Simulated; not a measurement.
# RbO: 6 runs along one coordinate

System: RbO (Immm, 4 atoms in the cell).
Method: DFT LDA, scalar-relativistic, plane waves, PAW, no spin polarisation.

The 6 runs differ only in the geometry, by a strain of the cell at fixed fractional positions. Against run 3, the strain is εxx = −0.98 η and εyy = η. The structure derives from an entry of the Crystallography Open Database.

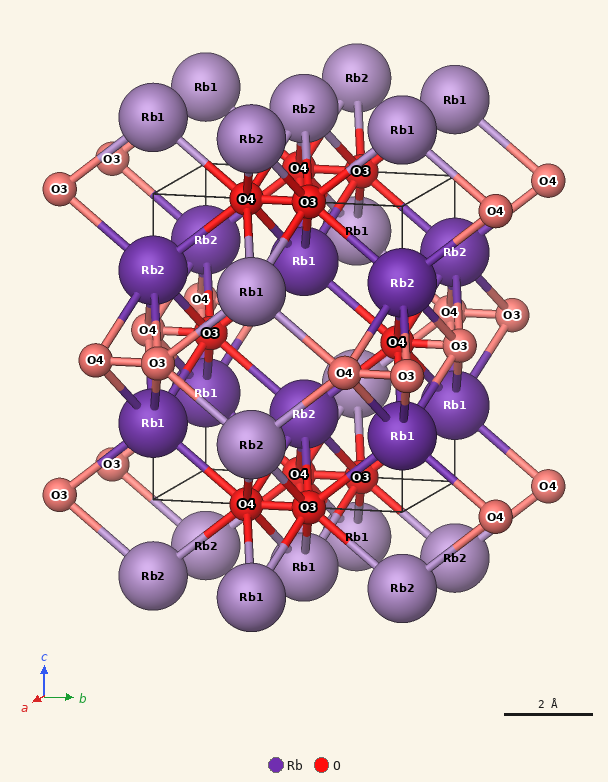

Figure 1. The structure of run 3 (ball-and-stick view of the cell 2 times as large as that of the calculation, set on its symmetry axes, seen slightly off an axis; neighbours outside the cell are drawn fainter; atoms are numbered from 1 in the order of the input).

## Input of run 3
```yaml
crystal:
  lattice:
    - [-2.121505, 2.961585, 3.5375]
    - [2.121505, -2.961585, 3.5375]
    - [2.121505, 2.961585, -3.5375]
  atoms:
    - { symbol: Rb, position: [0.25, 0.25, 0.0] }
    - { symbol: Rb, position: [0.75, 0.75, 0.0] }
    - { symbol: O, position: [0.625, 0.0, 0.625] }
    - { symbol: O, position: [0.375, 0.0, 0.375] }
basis:
  ecutwfc: 420
kpoints:
  mp_grid: { grid: [8, 8, 8] }
hamiltonian:
  xc: lda
scf:
  occupations: { method: gaussian, width: 0.05 }
output:
  forces: true
  stress: true
  eigenvalues: true
```

Lattice vectors (Å) and fractional positions of run 3:
```
  -2.121505    2.961585    3.537500
   2.121505   -2.961585    3.537500
   2.121505    2.961585   -3.537500
Rb  0.250000  0.250000  0.000000
Rb  0.750000  0.750000  0.000000
O   0.625000  0.000000  0.625000
O   0.375000  0.000000  0.375000
```

Run 4 differs from it as follows:
```diff
-    - [-2.121505, 2.961585, 3.5375]
-    - [2.121505, -2.961585, 3.5375]
-    - [2.121505, 2.961585, -3.5375]
+    - [-2.05849, 3.05133, 3.5375]
+    - [2.05849, -3.05133, 3.5375]
+    - [2.05849, 3.05133, -3.5375]
```

## Results, with one run withheld

| run | strain parameter η (%) | free energy per atom, from the lowest run given (meV) | pressure (GPa) | gap on the mesh (eV) |
| --- | --- | --- | --- | --- |
| 1 | −3.0303 | 11.39 | −2.38 | 1.29 |
| 2 | −2.0202 | 5.72 | −2.73 | 1.36 |
| 3 | 0.0000 | 0.00 | −3.32 | 1.47 |
| 4 | 3.0303 | ? | ? | ? |
| 5 | 4.0404 | 8.47 | −4.04 | 1.65 |
| 6 | 5.0505 | 14.36 | −4.14 | 1.68 |

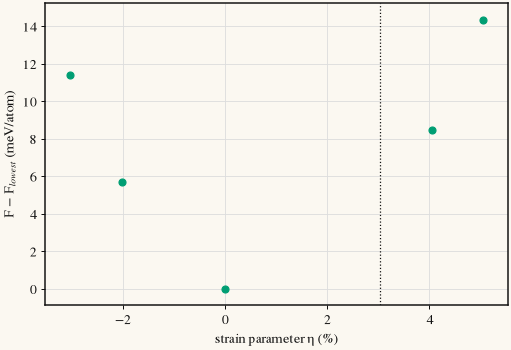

Figure 2. Free energy per atom of the runs given; the dotted line marks run 4.

Estimate the energy of run 4 from the others.

A cubic polynomial in the coordinate, fitted to the 5 runs given, misses them by at most 0.02 meV per atom. With x = η − 0.8081, it reads F = −0.36505 + 0.23262 x + 0.81267 x² − 0.011724 x³ (meV per atom). At run 4 it gives 4.04 meV per atom, and the run itself gives 4.04. The fit has its minimum at η = 0.6654 %. The gap on the mesh goes, without turning, from 1.29 eV in run 1 to 1.68 eV in run 6; run 4 has 1.61 eV. These are gaps of this functional on this mesh, which can miss the band edges; they aren't the measured gap.

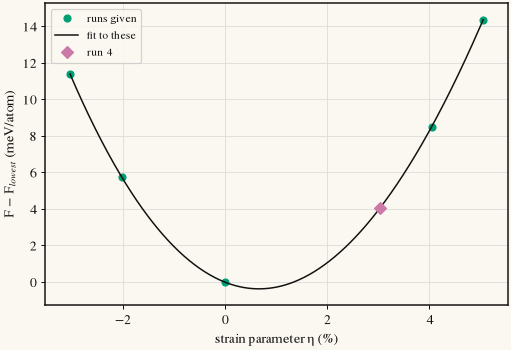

Figure 3. The fit and the withheld run.

## Output, shortened to warnings, some set-up lines, iterations and results (run 4)
```
Basis set: ecut = 420 eV, 1755 PW (Γ)
Symmetry: 8 space group operations
k-points: 95 of 512
Initial density: superposition of atomic densities (neutral atoms: chi_scale 0, normalization atom), corrected by the library's trained network
[...]
SCF iter   1: F=—  HF=-7451.261288 eV  |F-HF|=—  |Δ(HF+E_count)|=         —  Δρ=1.20e-2  dr2=1.25e-1  ethr=1.77e-3  ⟨swp⟩=6.2  Hψ=10498  notcnv=0
SCF iter   2: F=—  HF=-7451.251278 eV  |F-HF|=—  |Δ(HF+E_count)|=   1.00e-2  Δρ=9.60e-3  dr2=7.31e-2  ethr=4.15e-4  ⟨swp⟩=2.9  Hψ=4342  notcnv=0
SCF iter   3: F=—  HF=-7451.232612 eV  |F-HF|=—  |Δ(HF+E_count)|=   1.87e-2  Δρ=1.93e-3  dr2=1.53e-3  ethr=2.44e-4  ⟨swp⟩=2.3  Hψ=2697  notcnv=0
SCF iter   4: F=—  HF=-7451.232516 eV  |F-HF|=—  |Δ(HF+E_count)|=   9.64e-5  Δρ=2.48e-4  dr2=4.27e-5  ethr=5.09e-6  ⟨swp⟩=2.0  Hψ=2871  notcnv=0
SCF iter   5: F=—  HF=-7451.232515 eV  |F-HF|=—  |Δ(HF+E_count)|=   2.29e-7  Δρ=4.91e-5  dr2=7.68e-7  ethr=1.42e-7  ⟨swp⟩=3.0  Hψ=3754  notcnv=0
SCF iter   6: F=-7451.232516 eV  HF=-7451.232516 eV  |F-HF|=1.72e-8  |Δ(HF+E_count)|=   3.34e-7  Δρ=1.04e-5  dr2=3.60e-8  ethr=3.33e-10  ⟨swp⟩=7.1  Hψ=10089  notcnv=0
SCF 1 converged in 6 iterations: F = -7451.232516 eV  dr2 = 3.60e-8
SCF converged after 6 iterations
Free energy (F): -7451.232516 eV
Harris-Foulkes:  -7451.232516 eV  (|F-HF|=1.72e-8)
Internal energy: -7451.232516 eV  (E = F + TS)
E sigma→0 (E₀):  -7451.232516 eV
Fermi energy:    6.214375 eV
--- Per-component energies (eV) ---
  E_band       = -165.060922
  E_kinetic    = 731.262975
  E_local      = -1937.756700  (includes V_loc(G=0)·N_el)
  E_nonlocal   = 454.360578
  E_hartree    = 598.822262
  E_xc         = -403.522758
  E_vxc        = -459.737823  (∫ρ·V_xc dr)
  E_paw        = -5339.366828  (= ΣΔE_a)
  E_vpaw       = -150.836845  (= ΣTr[D̂ρ^β])
  E_aug_tail   = 0.004802  (compensation charges beyond the density's cutoff)
  E_ewald      = -1555.773207
  E_core_change = 0.736361  (= ΣΔE_core)
  E_smearing   = -0.000000  (= −TS)
  E_closure    = -0.000000  (closes the sum)
  Σ components = -7451.232516   (vs F -7451.232516, Δ=0.00e0)
--- Forces (eV/Å), atoms counted from 1 ---
  atom   1  Rb     0.00000000     0.00000000     0.24423661
  atom   2  Rb     0.00000000    -0.00000000    -0.24423661
  atom   3  O      0.00000000    -0.84797478    -0.00000000
  atom   4  O      0.00000000     0.84797478     0.00000000
  max |Σ_I F_I| component: 0.00e0 eV/Å
--- Stress (GPa, compression-positive) ---
       -2.660834      -0.000000       0.000000
       -0.000000      -5.486659      -0.000000
        0.000000      -0.000000      -3.598521
  P = ⅓ Tr σ = -3.9153 GPa (-39.153 kbar)
```

Run times: 6 timed runs behind this (LDA single point; inputs of 4 atoms) needed 7.8 to 8 s of wall time each (median 7.9 s), on one thread (processor not recorded). The program was a development build.
